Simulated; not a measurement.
**Geometry relaxation, with input and output: TiGe₂ (part 3 of 3)**

Continued. System: TiGe₂ (slab, 12 atoms in the cell). Method: DFT PBE+D3(BJ), scalar-relativistic, plane waves, PAW, no spin polarisation; cutoff 420 eV, 7×7×1 k-mesh, Gaussian smearing of 0.1 eV. The structure derives from an entry of the Crystallography Open Database. The input holds or restrains some coordinates. It belongs to a series of runs on one base structure; here: clean slab, lower half held.

Geometry of the input (Å; fractional positions):
```
4.9860  0.0000  0.0000
-2.4930  4.2550  0.0000
0.0000  0.0000  23.5528
Ti -0.0000  0.5000  0.3609
Ge 0.6681  0.8363  0.3609
Ge 0.3319  0.1637  0.3609
Ti 0.5000  0.0000  0.4536
Ge 0.8319  0.6637  0.4536
Ge 0.1681  0.3363  0.4536
Ti 0.5000  0.5000  0.5464
Ge 0.1681  0.8363  0.5464
Ge 0.8319  0.1637  0.5464
Ti 0.0000  0.0000  0.6391
Ge 0.3319  0.6637  0.6391
Ge 0.6681  0.3363  0.6391
```

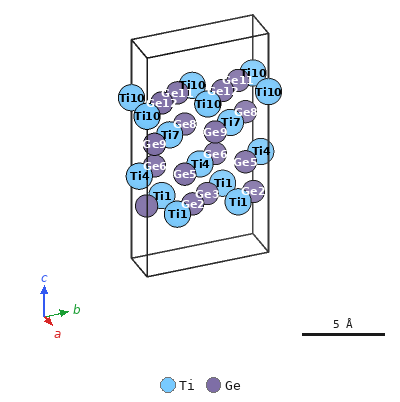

The geometry at step 3 of the log (spheres-only view of the 1 × 2 repeat of the cell, with the vacuum cut short, seen slightly off an axis; atoms are numbered from 1 in the order of the input).

The program's output, continued:
```
--- Forces (eV/Å), atoms counted from 1 ---
  atom   1  Ti     0.00000000     0.00000000     0.48220209
  atom   2  Ge     0.00411287    -0.15776608    -0.50877973
  atom   3  Ge    -0.00411287     0.15776608    -0.50877973
  atom   4  Ti     0.00000000     0.00000000     0.56287739
  atom   5  Ge    -0.07523571     0.07124283    -0.01124285
  atom   6  Ge     0.07523571    -0.07124283    -0.01124285
  atom   7  Ti     0.00000000     0.00000000     0.00018818
  atom   8  Ge     0.00384491     0.00006157     0.00254169
  atom   9  Ge    -0.00384491    -0.00006157     0.00254169
  atom  10  Ti     0.00000000     0.00000000    -0.01619071
  atom  11  Ge     0.00017228    -0.00022296     0.00293692
  atom  12  Ge    -0.00017228     0.00022296     0.00293692
  max |Σ_I F_I| component: 1.10e-5 eV/Å
--- Band table (eV; the first three rows and the last of 25) ---
  k-point 0: bands = ["-54.2223", "-54.1157", "-53.7692", "-53.7582", "-30.6539", "-30.5499", "-30.4840", "-30.4013", "-30.3833", "-30.2895", "-30.0922", "-30.0882", "-30.0837", "-30.0762", "-30.0265", "-30.0252", "-21.4953", "-21.4699", "-21.4563", "-21.4357", "-21.4250", "-21.4118", "-21.3974", "-21.3924", "-21.3873", "-21.3853", "-21.3687", "-21.3669", "-21.3595", "-21.3578", "-21.3552", "-21.3508", "-21.3488", "-21.3387", "-21.3386", "-21.3359", "-21.3299", "-21.3274", "-21.3157", "-21.3124", "-21.3115", "-21.3033", "-21.2992", "-21.2960", "-21.2960", "-21.2942", "-21.2759", "-21.2694", "-21.2597", "-21.2490", "-21.2400", "-21.2326", "-21.2218", "-21.2168", "-21.2131", "-21.2091", "-9.5273", "-8.4705", "-6.8884", "-5.3613", "-3.6593", "-3.0593", "-2.2437", "-1.8804", "-1.6837", "-1.6598", "-1.1819", "-1.1157", "-0.2605", "-0.1412", "0.1332", "0.5924", "1.2582", "1.3313", "1.4395", "1.4672", "1.7187", "1.8309", "1.9472", "2.9542", "3.0303", "3.1605", "3.3830", "3.6360", "3.7022", "3.7509", "3.8372", "4.3137", "5.4267", "5.6775", "5.7412", "5.7764", "5.8434", "5.9206", "5.9333", "6.0785"]
  k-point 1: bands = ["-54.2223", "-54.1157", "-53.7688", "-53.7586", "-30.6541", "-30.5501", "-30.4841", "-30.4016", "-30.3834", "-30.2897", "-30.0921", "-30.0910", "-30.0835", "-30.0762", "-30.0282", "-30.0212", "-21.4940", "-21.4697", "-21.4600", "-21.4348", "-21.4300", "-21.4109", "-21.3981", "-21.3968", "-21.3887", "-21.3857", "-21.3730", "-21.3669", "-21.3621", "-21.3613", "-21.3529", "-21.3508", "-21.3477", "-21.3384", "-21.3358", "-21.3314", "-21.3293", "-21.3221", "-21.3158", "-21.3141", "-21.3085", "-21.3034", "-21.2986", "-21.2963", "-21.2955", "-21.2938", "-21.2773", "-21.2746", "-21.2588", "-21.2510", "-21.2347", "-21.2339", "-21.2219", "-21.2139", "-21.2105", "-21.2084", "-9.3639", "-8.3136", "-6.7472", "-5.3341", "-4.4018", "-3.8507", "-2.9108", "-2.3915", "-1.2027", "-0.8739", "-0.8539", "-0.6871", "-0.2938", "-0.0398", "0.2863", "0.6215", "1.1290", "1.2949", "1.5301", "1.6480", "1.7722", "2.0454", "2.1156", "2.8528", "2.9996", "3.0571", "3.2328", "3.4528", "3.4898", "3.5788", "3.8804", "4.1965", "5.1952", "5.2404", "5.4020", "5.4951", "5.6602", "5.8018", "5.9680", "6.2291"]
  k-point 2: bands = ["-54.2223", "-54.1156", "-53.7678", "-53.7596", "-30.6545", "-30.5507", "-30.4844", "-30.4024", "-30.3837", "-30.2902", "-30.0953", "-30.0914", "-30.0853", "-30.0765", "-30.0285", "-30.0158", "-21.4910", "-21.4713", "-21.4666", "-21.4391", "-21.4308", "-21.4112", "-21.4079", "-21.4040", "-21.3903", "-21.3874", "-21.3816", "-21.3681", "-21.3647", "-21.3597", "-21.3525", "-21.3483", "-21.3441", "-21.3377", "-21.3329", "-21.3269", "-21.3252", "-21.3213", "-21.3168", "-21.3123", "-21.3058", "-21.3020", "-21.2972", "-21.2937", "-21.2931", "-21.2919", "-21.2852", "-21.2789", "-21.2568", "-21.2505", "-21.2368", "-21.2297", "-21.2231", "-21.2129", "-21.2039", "-21.2020", "-8.8841", "-7.8545", "-6.3606", "-5.9730", "-5.0045", "-4.7229", "-3.8239", "-3.0924", "-1.0640", "-0.8737", "-0.8334", "-0.5518", "0.0529", "0.3533", "0.6559", "0.6889", "1.1698", "1.4444", "1.7831", "1.8419", "2.1269", "2.1938", "2.3665", "2.8695", "2.9394", "3.0730", "3.1674", "3.2657", "3.6279", "3.6693", "3.9213", "4.0823", "4.9181", "4.9851", "5.0885", "5.3271", "5.5679", "5.7233", "6.0554", "6.1379"]
  k-point 24: bands = ["-54.2223", "-54.1156", "-53.7688", "-53.7587", "-30.6545", "-30.5507", "-30.4846", "-30.4026", "-30.3838", "-30.2906", "-30.0953", "-30.0902", "-30.0832", "-30.0769", "-30.0283", "-30.0199", "-21.4891", "-21.4714", "-21.4679", "-21.4593", "-21.4249", "-21.4144", "-21.4081", "-21.4026", "-21.3997", "-21.3899", "-21.3827", "-21.3709", "-21.3592", "-21.3562", "-21.3534", "-21.3483", "-21.3393", "-21.3360", "-21.3319", "-21.3303", "-21.3269", "-21.3229", "-21.3205", "-21.3102", "-21.3024", "-21.2976", "-21.2952", "-21.2926", "-21.2877", "-21.2870", "-21.2834", "-21.2801", "-21.2605", "-21.2513", "-21.2340", "-21.2265", "-21.2249", "-21.2130", "-21.2082", "-21.1968", "-8.5013", "-7.5546", "-6.6715", "-5.6226", "-5.1795", "-5.0386", "-4.4837", "-3.7816", "-1.5389", "-1.3132", "-0.4191", "-0.1990", "0.0812", "0.1602", "0.8374", "0.9399", "1.3955", "1.5262", "1.7325", "1.9028", "2.2375", "2.3048", "2.5227", "3.0678", "3.1660", "3.2716", "3.5081", "3.8660", "3.9064", "3.9447", "4.1673", "4.2999", "4.5627", "4.9597", "5.0863", "5.1391", "5.2502", "5.3291", "6.0553", "6.1262"]
--- Relaxed structure (5 steps of the walk, 5 accepted, 0 SCFs on fresh bases) ---
  F+E_penalty+E_count = -44363.93646542 eV   max|allowed force component| = 1.619e-2 eV/Å
  atoms:
    - { symbol: Ti, position: [0.0, 0.5, 0.3608909038] }
    - { symbol: Ge, position: [0.6681323722000001, 0.8362647445, 0.3608909038] }
    - { symbol: Ge, position: [0.3318676278, 0.1637352555, 0.3608909038] }
    - { symbol: Ti, position: [0.5, 0.0, 0.4536303013] }
    - { symbol: Ge, position: [0.8318676278, 0.6637352555, 0.4536303013] }
    - { symbol: Ge, position: [0.1681323722, 0.3362647445, 0.4536303013] }
    - { symbol: Ti, position: [0.5, 0.5, 0.5464605424270423] }
    - { symbol: Ge, position: [0.17433458518717584, 0.8305030830501429, 0.5493888171683827] }
    - { symbol: Ge, position: [0.825665414812824, 0.1694969169498571, 0.5493888171683827] }
    - { symbol: Ti, position: [0.0, 0.0, 0.638338240034224] }
    - { symbol: Ge, position: [0.3490027156505572, 0.6661924746573775, 0.6461811675667437] }
    - { symbol: Ge, position: [0.650997284349443, 0.3338075253426226, 0.6461811675667437] }
```

Trajectory as extended XYZ (Å, eV, eV/Å), 5 frames, from step=1 to step=5:
```
12
Lattice="4.9860 0.0000 0.0000 -2.4930 4.2550 0.0000 0.0000 0.0000 23.5528" Properties=species:S:1:pos:R:3:forces:R:3 step=1 energy=-44363.81238
Ti   -1.2465    2.1275    8.5000    0.0000   0.0000   0.5577
Ge    1.2465    3.5583    8.5000   -0.0287  -0.1649  -0.5505
Ge    1.2465    0.6967    8.5000    0.0287   0.1649  -0.5505
Ti    2.4930    0.0000   10.6843    0.0000   0.0000   0.3473
Ge    2.4930    2.8242   10.6843   -0.1696  -0.0339  -0.2734
Ge    0.0000    1.4308   10.6843    0.1696   0.0339  -0.2734
Ti    1.2465    2.1275   12.8685    0.0000   0.0000  -0.3473
Ge   -1.2465    3.5583   12.8685    0.1696   0.0339   0.2734
Ge    3.7395    0.6967   12.8685   -0.1696  -0.0339   0.2734
Ti    0.0000    0.0000   15.0528    0.0000   0.0000  -0.5577
Ge    0.0000    2.8242   15.0528    0.0287   0.1649   0.5505
Ge    2.4930    1.4308   15.0528   -0.0287  -0.1649   0.5505
12
Lattice="4.9860 0.0000 0.0000 -2.4930 4.2550 0.0000 0.0000 0.0000 23.5528" Properties=species:S:1:pos:R:3:forces:R:3 step=2 energy=-44363.91846
Ti   -1.2465    2.1275    8.5000    0.0000   0.0000   0.4921
Ge    1.2465    3.5583    8.5000    0.0046  -0.1672  -0.5065
Ge    1.2465    0.6967    8.5000   -0.0046   0.1672  -0.5065
Ti    2.4930    0.0000   10.6843    0.0000   0.0000   0.4300
Ge    2.4930    2.8242   10.6843   -0.1502   0.0672   0.0367
Ge    0.0000    1.4308   10.6843    0.1502  -0.0672   0.0367
Ti    1.2465    2.1275   12.9106    0.0000   0.0000  -0.2020
Ge   -1.1948    3.5418   12.9183   -0.0344  -0.0248   0.0203
Ge    3.6878    0.7131   12.9183    0.0344   0.0248   0.0203
Ti    0.0000    0.0000   14.9886    0.0000   0.0000   0.2166
Ge    0.0185    2.8487   15.2087    0.1111  -0.0115  -0.0192
Ge    2.4745    1.4062   15.2087   -0.1111   0.0115  -0.0192
12
Lattice="4.9860 0.0000 0.0000 -2.4930 4.2550 0.0000 0.0000 0.0000 23.5528" Properties=species:S:1:pos:R:3:forces:R:3 step=3 energy=-44363.93009
Ti   -1.2465    2.1275    8.5000    0.0000   0.0000   0.4935
Ge    1.2465    3.5583    8.5000    0.0029  -0.1674  -0.5065
Ge    1.2465    0.6967    8.5000   -0.0029   0.1674  -0.5065
Ti    2.4930    0.0000   10.6843    0.0000   0.0000   0.5248
Ge    2.4930    2.8242   10.6843   -0.1146   0.0630   0.0239
Ge    0.0000    1.4308   10.6843    0.1146  -0.0630   0.0239
Ti    1.2465    2.1275   12.8902    0.0000   0.0000  -0.0671
Ge   -1.2009    3.5434   12.9333   -0.0076  -0.0421  -0.0220
Ge    3.6938    0.7116   12.9333    0.0076   0.0421  -0.0220
Ti    0.0000    0.0000   15.0241    0.0000   0.0000   0.0359
Ge    0.0382    2.8478   15.2086    0.1015  -0.0418   0.0109
Ge    2.4548    1.4072   15.2086   -0.1015   0.0418   0.0109
12
Lattice="4.9860 0.0000 0.0000 -2.4930 4.2550 0.0000 0.0000 0.0000 23.5528" Properties=species:S:1:pos:R:3:forces:R:3 step=4 energy=-44363.93599
Ti   -1.2465    2.1275    8.5000    0.0000   0.0000   0.4850
Ge    1.2465    3.5583    8.5000    0.0037  -0.1598  -0.5091
Ge    1.2465    0.6967    8.5000   -0.0037   0.1598  -0.5091
Ti    2.4930    0.0000   10.6843    0.0000   0.0000   0.5636
Ge    2.4930    2.8242   10.6843   -0.0738   0.0696  -0.0218
Ge    0.0000    1.4308   10.6843    0.0738  -0.0696  -0.0218
Ti    1.2465    2.1275   12.8676    0.0000   0.0000   0.0327
Ge   -1.2021    3.5341   12.9398    0.0011   0.0025  -0.0021
Ge    3.6951    0.7209   12.9398   -0.0011  -0.0025  -0.0021
Ti    0.0000    0.0000   15.0393    0.0000   0.0000  -0.0535
Ge    0.0751    2.8377   15.2133    0.0165  -0.0162   0.0191
Ge    2.4179    1.4172   15.2133   -0.0165   0.0162   0.0191
12
Lattice="4.9860 0.0000 0.0000 -2.4930 4.2550 0.0000 0.0000 0.0000 23.5528" Properties=species:S:1:pos:R:3:forces:R:3 step=5 energy=-44363.93646
Ti   -1.2465    2.1275    8.5000    0.0000   0.0000   0.4822
Ge    1.2465    3.5583    8.5000    0.0041  -0.1578  -0.5088
Ge    1.2465    0.6967    8.5000   -0.0041   0.1578  -0.5088
Ti    2.4930    0.0000   10.6843    0.0000   0.0000   0.5629
Ge    2.4930    2.8242   10.6843   -0.0752   0.0712  -0.0112
Ge    0.0000    1.4308   10.6843    0.0752  -0.0712  -0.0112
Ti    1.2465    2.1275   12.8707    0.0000   0.0000   0.0002
Ge   -1.2012    3.5338   12.9397    0.0038   0.0001   0.0025
Ge    3.6942    0.7212   12.9397   -0.0038  -0.0001   0.0025
Ti    0.0000    0.0000   15.0347    0.0000   0.0000  -0.0162
Ge    0.0793    2.8346   15.2194    0.0002  -0.0002   0.0029
Ge    2.4137    1.4203   15.2194   -0.0002   0.0002   0.0029
```

Key numbers:

| quantity | value |
| --- | --- |
| outcome | converged under the restraints of the input |
| electrons treated | 160 |
| free energy | −44363.9365 eV |
| work function, top face | 4.03 eV |
| work function, bottom face | 3.76 eV |
| Fermi energy | 2.988 eV |
| gap on the k-point mesh | none (metallic) |
| final volume | 499.67 Å³ |
| work function (upper face) | 4.03 eV |
| largest force (length of the vector) at the end, held atoms and coordinates included | 0.563 eV/Å |
| hardware | 2 threads of Intel Xeon (Sapphire Rapids), 192 GiB of memory available, shared host |
| wall time | 4.4 min (CPU time 8.8 min) |
| peak memory | 1.4 GiB |

Remarks:

The program warns: the exchange-correlation potential is rough where the density is thin.
